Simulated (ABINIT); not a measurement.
# Electronic-structure run of ZrB2 (part 3 of 4)

ZrB2 (P6/mmm, 3 atoms in the cell); Kohn-Sham DFT of a periodic cell, revPBE, JTH PAW PBE v2.0, no spin polarisation (ABINIT 10.8.3); cutoff 462.59 eV, 10×10×8 k-mesh, fermi-dirac of 0.05 eV. The structure derives from an entry of the Crystallography Open Database.

Geometry of the input (Å; fractional positions):
```
3.1700  0.0000  0.0000
-1.5850  2.7453  0.0000
0.0000  0.0000  3.5330
Zr 0.0000  0.0000  0.0000
B  0.6667  0.3333  0.5000
B  0.3333  0.6667  0.5000
```

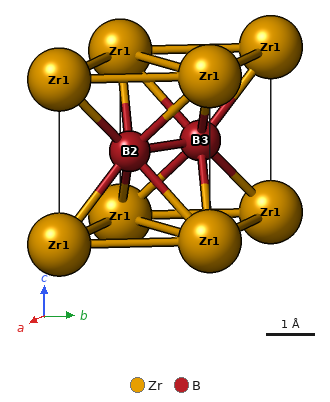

Figure 1. The input geometry (ball-and-stick view of the cell of the calculation, seen slightly off an axis; atoms are numbered from 1 in the order of the input).

## Log, continued
```
  2.08E-13  6.01E-13  2.89E-13  6.26E-13  3.86E-13  1.93E-13  2.74E-13  6.60E-11
  2.78E-08
 -1.3251E+00 -5.3188E-01 -5.0300E-01 -5.0300E-01  3.2365E-02  2.5786E-01
  3.9371E-01  3.9371E-01  4.7941E-01  5.0142E-01  5.0142E-01  5.4692E-01
  5.4692E-01  6.4492E-01  7.3556E-01  8.0085E-01  8.0085E-01
 Non-SCF case, kpt   30 (  0.00000  0.00000  0.35714), residuals and eigenvalues=
  3.06E-13  4.03E-13  8.15E-13  3.26E-13  6.60E-13  2.20E-13  5.57E-13  6.07E-13
  7.06E-13  2.36E-13  4.27E-13  8.01E-13  3.80E-13  5.75E-13  2.75E-13  4.37E-08
  2.89E-06
 -1.3250E+00 -5.3449E-01 -5.0281E-01 -5.0281E-01  4.8709E-02  2.3271E-01
  4.0748E-01  4.0748E-01  4.8687E-01  4.8687E-01  5.0427E-01  5.2180E-01
  5.2180E-01  6.4673E-01  7.3034E-01  8.4362E-01  8.4362E-01
 Non-SCF case, kpt   31 (  0.00000  0.00000  0.42857), residuals and eigenvalues=
  3.09E-13  4.60E-13  6.98E-13  3.51E-13  3.38E-13  9.00E-13  1.58E-13  2.03E-13
  2.29E-13  3.16E-13  1.64E-13  3.51E-13  4.18E-13  5.75E-13  4.17E-13  4.47E-05
  4.24E-09
 -1.3249E+00 -5.3627E-01 -5.0268E-01 -5.0268E-01  6.2205E-02  2.1402E-01
  4.2111E-01  4.2111E-01  4.7802E-01  4.7802E-01  5.0085E-01  5.0085E-01
  5.2329E-01  6.4809E-01  7.2668E-01  8.7279E-01  8.7670E-01
 Non-SCF case, kpt   32 (  0.00000  0.00000  0.50000), residuals and eigenvalues=
  5.04E-13  4.74E-13  2.86E-13  1.15E-13  2.73E-13  8.69E-13  4.40E-13  1.42E-13
  2.66E-13  3.38E-13  4.64E-13  7.61E-13  9.36E-14  5.97E-13  3.74E-13  4.19E-07
  5.57E-09
 -1.3249E+00 -5.3690E-01 -5.0263E-01 -5.0263E-01  6.7714E-02  2.0680E-01
  4.2792E-01  4.2792E-01  4.7505E-01  4.7505E-01  4.9152E-01  4.9152E-01
  5.3067E-01  6.4861E-01  7.2536E-01  8.5813E-01  8.8978E-01
 Non-SCF case, kpt   33 (  0.05556  0.00000  0.50000), residuals and eigenvalues=
  5.95E-13  2.07E-13  2.69E-13  9.99E-13  4.45E-13  2.42E-13  6.14E-13  1.66E-13
  8.21E-14  1.57E-13  2.62E-13  8.26E-14  4.23E-13  3.02E-13  6.72E-13  3.54E-06
  6.09E-05
 -1.3247E+00 -5.3664E-01 -5.0370E-01 -5.0286E-01  6.8174E-02  2.1016E-01
  4.0837E-01  4.1230E-01  4.8228E-01  4.9100E-01  4.9331E-01  4.9472E-01
  5.3240E-01  6.6039E-01  7.3032E-01  8.5558E-01  8.9092E-01
 Non-SCF case, kpt   34 (  0.11111  0.00000  0.50000), residuals and eigenvalues=
  9.59E-13  5.96E-13  4.08E-13  2.62E-13  3.12E-13  1.74E-13  2.39E-13  1.49E-13
  8.58E-13  4.73E-13  2.68E-13  9.46E-13  2.70E-13  5.68E-13  4.11E-13  1.47E-07
  3.78E-05
 -1.3244E+00 -5.3588E-01 -5.0673E-01 -5.0351E-01  6.9573E-02  2.1992E-01
  3.7444E-01  3.8722E-01  4.6097E-01  5.0420E-01  5.1473E-01  5.2610E-01
  5.3754E-01  6.8860E-01  7.4404E-01  8.4630E-01  8.8955E-01
 Non-SCF case, kpt   35 (  0.16667  0.00000  0.50000), residuals and eigenvalues=
  6.32E-13  3.93E-13  7.14E-13  4.46E-13  2.36E-13  4.88E-13  1.18E-13  7.50E-13
  2.39E-13  5.22E-13  2.05E-13  2.95E-13  9.65E-13  7.68E-13  4.81E-13  8.10E-11
  1.87E-07
 -1.3238E+00 -5.3471E-01 -5.1129E-01 -5.0451E-01  7.1958E-02  2.3516E-01
  3.3881E-01  3.6336E-01  4.3665E-01  5.1969E-01  5.3534E-01  5.4583E-01
  5.6207E-01  7.2210E-01  7.6170E-01  8.3408E-01  8.8976E-01
 Non-SCF case, kpt   36 (  0.22222  0.00000  0.50000), residuals and eigenvalues=
  4.97E-13  5.18E-13  3.10E-13  7.41E-13  2.89E-13  4.60E-13  3.95E-13  9.79E-14
  3.43E-13  4.24E-13  2.72E-13  5.63E-13  3.07E-13  8.40E-13  5.46E-13  9.34E-11
  2.60E-06
 -1.3231E+00 -5.3327E-01 -5.1677E-01 -5.0572E-01  7.5370E-02  2.5426E-01
  3.0452E-01  3.4247E-01  4.1426E-01  5.4063E-01  5.5261E-01  5.5672E-01
  5.9824E-01  7.5210E-01  7.6922E-01  8.3383E-01  8.9184E-01
 Non-SCF case, kpt   37 (  0.27778  0.00000  0.50000), residuals and eigenvalues=
  2.36E-13  4.82E-13  7.93E-14  1.62E-13  1.52E-13  7.93E-13  3.22E-13  8.68E-13
  3.52E-13  1.90E-13  6.78E-13  4.49E-13  8.10E-13  6.35E-13  4.42E-13  9.70E-09
  9.21E-07
 -1.3224E+00 -5.3171E-01 -5.2247E-01 -5.0700E-01  7.9801E-02  2.7317E-01
  2.7477E-01  3.2506E-01  3.9657E-01  5.6615E-01  5.6787E-01  5.6923E-01
  6.3224E-01  7.5639E-01  7.7083E-01  8.5625E-01  8.9688E-01
 Non-SCF case, kpt   38 (  0.33333  0.00000  0.50000), residuals and eigenvalues=
  6.30E-13  1.39E-13  4.76E-13  3.43E-13  4.80E-13  5.69E-13  2.30E-13  5.84E-13
  1.03E-13  4.44E-13  8.40E-13  9.33E-13  5.56E-13  2.58E-13  7.26E-13  1.30E-05
  3.92E-07
 -1.3217E+00 -5.3023E-01 -5.2771E-01 -5.0819E-01  8.5049E-02  2.4600E-01
  2.9302E-01  3.1136E-01  3.8580E-01  5.8178E-01  5.8223E-01  5.9475E-01
  6.6145E-01  7.3563E-01  7.7425E-01  8.8952E-01  9.0516E-01
 Non-SCF case, kpt   39 (  0.38889  0.00000  0.50000), residuals and eigenvalues=
  3.30E-13  2.19E-13  2.69E-13  3.68E-13  1.40E-13  7.08E-13  1.04E-13  4.45E-13
  3.08E-13  9.36E-13  1.57E-13  1.95E-13  5.34E-13  4.69E-13  2.40E-13  3.77E-05
  3.81E-05
 -1.3212E+00 -5.3190E-01 -5.2902E-01 -5.0915E-01  9.0536E-02  2.2436E-01
  3.0151E-01  3.0502E-01  3.8336E-01  5.9224E-01  5.9585E-01  6.2368E-01
  6.8344E-01  7.1489E-01  7.6776E-01  9.0487E-01  9.1730E-01
 Non-SCF case, kpt   40 (  0.44444  0.00000  0.50000), residuals and eigenvalues=
  1.73E-13  4.41E-13  2.12E-13  4.69E-13  7.33E-13  9.51E-13  2.95E-13  2.01E-13
  2.56E-13  4.98E-13  4.06E-13  2.82E-13  7.69E-13  4.82E-13  7.57E-13  3.89E-08
  3.45E-05
 -1.3208E+00 -5.3459E-01 -5.2822E-01 -5.0978E-01  9.5040E-02  2.0995E-01
  2.9557E-01  3.1002E-01  3.8650E-01  5.9871E-01  6.0716E-01  6.4751E-01
  6.9680E-01  6.9854E-01  7.6081E-01  8.8214E-01  9.1004E-01
 Non-SCF case, kpt   41 (  0.50000  0.00000  0.50000), residuals and eigenvalues=
  5.12E-13  4.93E-13  2.40E-13  8.72E-13  5.45E-13  1.02E-13  1.05E-13  7.36E-13
  1.16E-13  5.81E-13  5.65E-13  8.81E-13  5.56E-13  6.07E-13  9.82E-13  1.05E-09
  7.16E-05
 -1.3207E+00 -5.3552E-01 -5.2794E-01 -5.1000E-01  9.6849E-02  2.0480E-01
  2.9358E-01  3.1109E-01  3.8864E-01  6.0078E-01  6.1202E-01  6.5736E-01
  6.9189E-01  7.0122E-01  7.5822E-01  8.6944E-01  9.1586E-01
 Non-SCF case, kpt   42 (  0.46667  0.06667  0.50000), residuals and eigenvalues=
  4.09E-13  4.23E-13  8.38E-13  6.16E-13  1.60E-13  8.93E-13  6.80E-13  1.14E-13
  7.16E-13  4.88E-13  1.89E-13  2.49E-13  7.34E-13  5.13E-13  2.52E-13  1.47E-10
  9.45E-06
 -1.3206E+00 -5.3507E-01 -5.2784E-01 -5.1096E-01  9.8600E-02  2.0120E-01
  2.9208E-01  3.1488E-01  3.8701E-01  6.0169E-01  6.1975E-01  6.5933E-01
  6.9205E-01  7.0330E-01  7.5542E-01  8.3428E-01  9.1506E-01
 Non-SCF case, kpt   43 (  0.43333  0.13333  0.50000), residuals and eigenvalues=
  2.61E-13  3.42E-13  5.03E-13  4.14E-13  1.47E-13  4.91E-13  5.23E-13  1.31E-13
  9.35E-13  6.68E-13  7.85E-13  6.47E-13  4.46E-13  9.73E-13  3.50E-13  1.24E-11
  4.15E-06
 -1.3205E+00 -5.3375E-01 -5.2758E-01 -5.1363E-01  1.0384E-01  1.9094E-01
  2.8861E-01  3.2544E-01  3.8252E-01  6.0425E-01  6.3930E-01  6.6522E-01
  6.9232E-01  7.1166E-01  7.4733E-01  7.8846E-01  8.8377E-01
 Non-SCF case, kpt   44 (  0.40000  0.20000  0.50000), residuals and eigenvalues=
  8.69E-13  9.48E-13  7.66E-13  1.32E-13  3.24E-13  6.34E-13  2.21E-13  3.79E-13
  3.64E-13  6.33E-13  8.90E-13  1.79E-13  5.05E-13  9.60E-13  3.54E-13  4.74E-13
  2.44E-09
 -1.3203E+00 -5.3163E-01 -5.2724E-01 -5.1748E-01  1.1257E-01  1.7578E-01
  2.8507E-01  3.4028E-01  3.7626E-01  6.0791E-01  6.6022E-01  6.7487E-01
  6.9203E-01  7.3301E-01  7.3477E-01  7.4979E-01  8.5283E-01
 Non-SCF case, kpt   45 (  0.36667  0.26667  0.50000), residuals and eigenvalues=
  2.48E-13  2.43E-13  1.81E-13  1.75E-13  8.11E-13  5.28E-13  8.90E-13  5.10E-13
  3.04E-13  4.27E-13  4.41E-13  9.87E-13  6.94E-13  9.16E-13  3.57E-13  4.63E-11
  4.26E-08
 -1.3202E+00 -5.2886E-01 -5.2694E-01 -5.2174E-01  1.2475E-01  1.5817E-01
  2.8260E-01  3.5508E-01  3.6965E-01  6.1162E-01  6.7431E-01  6.8802E-01
  6.8988E-01  7.1930E-01  7.2291E-01  7.7037E-01  8.2580E-01
 Non-SCF case, kpt   46 (  0.33333  0.33333  0.50000), residuals and eigenvalues=
  3.15E-13  8.55E-13  5.34E-13  4.24E-13  2.22E-13  1.01E-13  7.20E-13  2.75E-13
  2.60E-13  8.13E-13  4.77E-13  9.45E-13  3.94E-13  5.51E-13  6.09E-13  1.33E-09
  1.66E-07
 -1.3201E+00 -5.2681E-01 -5.2561E-01 -5.2561E-01  1.4037E-01  1.4037E-01
  2.8169E-01  3.6418E-01  3.6418E-01  6.1347E-01  6.8390E-01  6.8390E-01
  7.0423E-01  7.0423E-01  7.1091E-01  8.0538E-01  8.0538E-01
 Non-SCF case, kpt   47 (  0.30000  0.30000  0.50000), residuals and eigenvalues=
  3.30E-13  2.12E-13  4.08E-13  4.89E-13  7.74E-14  6.32E-13  2.10E-13  6.47E-13
  3.65E-13  5.65E-13  3.41E-13  5.08E-13  9.49E-13  3.32E-13  2.36E-13  1.81E-11
  5.56E-11
 -1.3202E+00 -5.2838E-01 -5.2698E-01 -5.2208E-01  1.2394E-01  1.5935E-01
  2.8274E-01  3.6116E-01  3.6300E-01  6.1070E-01  6.7244E-01  6.8654E-01
  6.9156E-01  7.2135E-01  7.2271E-01  7.9333E-01  7.9485E-01
 Non-SCF case, kpt   48 (  0.26667  0.26667  0.50000), residuals and eigenvalues=
  6.84E-13  3.86E-13  8.90E-13  2.10E-13  2.54E-13  2.00E-13  1.62E-13  1.90E-13
  4.51E-13  3.55E-13  5.81E-13  8.50E-13  4.52E-13  7.67E-13  7.02E-13  1.02E-12
  5.01E-12
 -1.3205E+00 -5.2953E-01 -5.2753E-01 -5.1848E-01  1.0972E-01  1.8164E-01
  2.8622E-01  3.5102E-01  3.6168E-01  6.0198E-01  6.5585E-01  6.6713E-01
  6.9430E-01  7.4210E-01  7.5114E-01  7.6987E-01  7.8902E-01
 Non-SCF case, kpt   49 (  0.23333  0.23333  0.50000), residuals and eigenvalues=
  4.58E-13  1.59E-13  4.13E-13  4.95E-13  2.44E-13  2.87E-13  7.56E-14  2.38E-13
  1.67E-13  3.93E-13  9.85E-13  6.18E-13  3.90E-13  2.94E-13  7.69E-13  1.43E-12
  1.32E-12
 -1.3209E+00 -5.2881E-01 -5.2849E-01 -5.1500E-01  9.7998E-02  2.0711E-01
  2.9274E-01  3.3127E-01  3.6653E-01  5.8875E-01  6.3611E-01  6.4363E-01
  6.8232E-01  7.5989E-01  7.6072E-01  7.8959E-01  7.9426E-01
 Non-SCF case, kpt   50 (  0.20000  0.20000  0.50000), residuals and eigenvalues=
  4.00E-13  2.80E-13  2.73E-13  1.87E-13  1.36E-13  4.97E-13  1.27E-13  9.45E-13
  5.15E-13  7.99E-13  6.14E-13  3.90E-13  3.56E-13  4.40E-13  8.22E-13  1.10E-12
  4.67E-11
 -1.3215E+00 -5.2980E-01 -5.2623E-01 -5.1180E-01  8.8703E-02  2.3562E-01
  3.0286E-01  3.0741E-01  3.7619E-01  5.7323E-01  6.1500E-01  6.1614E-01
  6.5579E-01  7.6969E-01  7.7172E-01  7.9147E-01  8.4263E-01
 Non-SCF case, kpt   51 (  0.16667  0.16667  0.50000), residuals and eigenvalues=
  6.75E-13  2.59E-13  2.36E-13  1.57E-13  3.31E-13  4.83E-13  3.27E-13  7.11E-13
  6.59E-13  6.25E-13  7.32E-13  3.00E-13  3.21E-13  3.58E-13  7.49E-13  1.68E-12
  1.40E-06
 -1.3222E+00 -5.3137E-01 -5.2210E-01 -5.0900E-01  8.1553E-02  2.6691E-01
  2.8240E-01  3.1704E-01  3.9087E-01  5.5667E-01  5.8815E-01  5.9333E-01
  6.2418E-01  7.7151E-01  7.8691E-01  7.9059E-01  8.8836E-01
 Non-SCF case, kpt   52 (  0.13333  0.13333  0.50000), residuals and eigenvalues=
  2.37E-13  8.55E-13  4.41E-13  5.16E-13  1.79E-13  2.88E-13  9.62E-13  6.94E-13
  1.54E-13  5.22E-13  7.08E-13  8.04E-13  7.38E-13  1.59E-13  5.41E-13  1.22E-11
  1.61E-04
 -1.3230E+00 -5.3301E-01 -5.1699E-01 -5.0669E-01  7.6203E-02  2.5845E-01
  3.0064E-01  3.3548E-01  4.1032E-01  5.3892E-01  5.6463E-01  5.7097E-01
  5.9125E-01  7.5522E-01  7.8228E-01  8.0716E-01  9.1086E-01
 Non-SCF case, kpt   53 (  0.10000  0.10000  0.50000), residuals and eigenvalues=
  4.13E-13  3.60E-13  7.94E-13  5.35E-13  1.98E-13  1.58E-13  8.01E-13  1.17E-13
  2.57E-13  3.79E-13  3.36E-13  3.53E-13  4.88E-13  3.11E-13  9.31E-13  1.48E-09
  2.05E-06
 -1.3237E+00 -5.3455E-01 -5.1166E-01 -5.0490E-01  7.2341E-02  2.3742E-01
  3.3622E-01  3.5804E-01  4.3375E-01  5.2056E-01  5.4717E-01  5.4843E-01
  5.5790E-01  7.2575E-01  7.6523E-01  8.2747E-01  8.9514E-01
 Non-SCF case, kpt   54 (  0.06667  0.06667  0.50000), residuals and eigenvalues=
  7.63E-13  1.87E-13  2.77E-13  4.20E-13  3.69E-13  4.99E-13  1.59E-13  8.14E-13
  4.26E-13  2.87E-13  2.51E-13  1.79E-13  2.00E-13  4.92E-13  2.32E-13  6.36E-10
  8.73E-05
 -1.3243E+00 -5.3580E-01 -5.0699E-01 -5.0363E-01  6.9727E-02  2.2095E-01
  3.7261E-01  3.8397E-01  4.5911E-01  5.0501E-01  5.2104E-01  5.2464E-01
  5.3827E-01  6.9113E-01  7.4548E-01  8.4474E-01  8.9066E-01
 Non-SCF case, kpt   55 (  0.03333  0.03333  0.50000), residuals and eigenvalues=
  7.22E-13  1.96E-13  4.05E-13  7.66E-13  4.70E-13  9.34E-13  2.42E-13  7.11E-13
  9.62E-14  2.65E-13  1.78E-13  2.51E-13  4.26E-13  1.93E-13  5.59E-13  1.38E-06
  5.80E-05
 -1.3247E+00 -5.3662E-01 -5.0378E-01 -5.0288E-01  6.8211E-02  2.1042E-01
  4.0737E-01  4.1111E-01  4.8160E-01  4.9318E-01  4.9325E-01  4.9496E-01
  5.3254E-01  6.6126E-01  7.3071E-01  8.5534E-01  8.9067E-01
 Non-SCF case, kpt   56 (  0.00000  0.00000  0.50000), residuals and eigenvalues=
  5.04E-13  4.74E-13  2.86E-13  1.15E-13  2.73E-13  8.69E-13  4.40E-13  1.42E-13
  2.66E-13  3.38E-13  4.64E-13  7.61E-13  9.36E-14  5.97E-13  3.74E-13  4.19E-07
  5.57E-09
 -1.3249E+00 -5.3690E-01 -5.0263E-01 -5.0263E-01  6.7714E-02  2.0680E-01
  4.2792E-01  4.2792E-01  4.7505E-01  4.7505E-01  4.9152E-01  4.9152E-01
  5.3067E-01  6.4861E-01  7.2536E-01  8.5813E-01  8.8978E-01

--- !ResultsGS
iteration_state: {dtset: 2, }
comment   : Summary of ground state results
lattice_vectors:
- [  5.9904318,   0.0000000,   0.0000000, ]
- [ -2.9952159,   5.1878661,   0.0000000, ]
- [  0.0000000,   0.0000000,   6.6764024, ]
lattice_lengths: [   5.99043,    5.99043,    6.67640, ]
lattice_angles: [ 90.000,  90.000, 120.000, ] # degrees, (23, 13, 12)
lattice_volume:   2.0748629E+02
convergence: {deltae:  0.000E+00, res2:  0.000E+00, residm:  9.988E-13, diffor:  0.000E+00, }
etotal    :  -5.32522848E+01
entropy   :   0.00000000E+00
fermie    :   4.59881307E-01
cartesian_stress_tensor: null
pressure_GPa: null
xred      :
- [  0.0000E+00,   0.0000E+00,   0.0000E+00, Zr]
- [  6.6667E-01,   3.3333E-01,   5.0000E-01,  B]
- [  3.3333E-01,   6.6667E-01,   5.0000E-01,  B]
cartesian_forces: null
force_length_stats: {min: null, max: null, mean: null, }
...

 Integrated electronic density in atomic spheres:
 ------------------------------------------------
 Atom  Sphere_radius  Integrated_density
    1        2.22030          9.12470757
    2        1.70617          1.81459776
    3        1.70617          1.81459776

================================================================================

 ----iterations are completed or convergence reached----
```

The revPBE band structure behind this (3 atoms in its input) took 25 s (wall time) on one thread of Arm Neoverse V2. Launch command: `abinit run.abi > log 2>&1`. The host was shared with other jobs, which can slow a run.
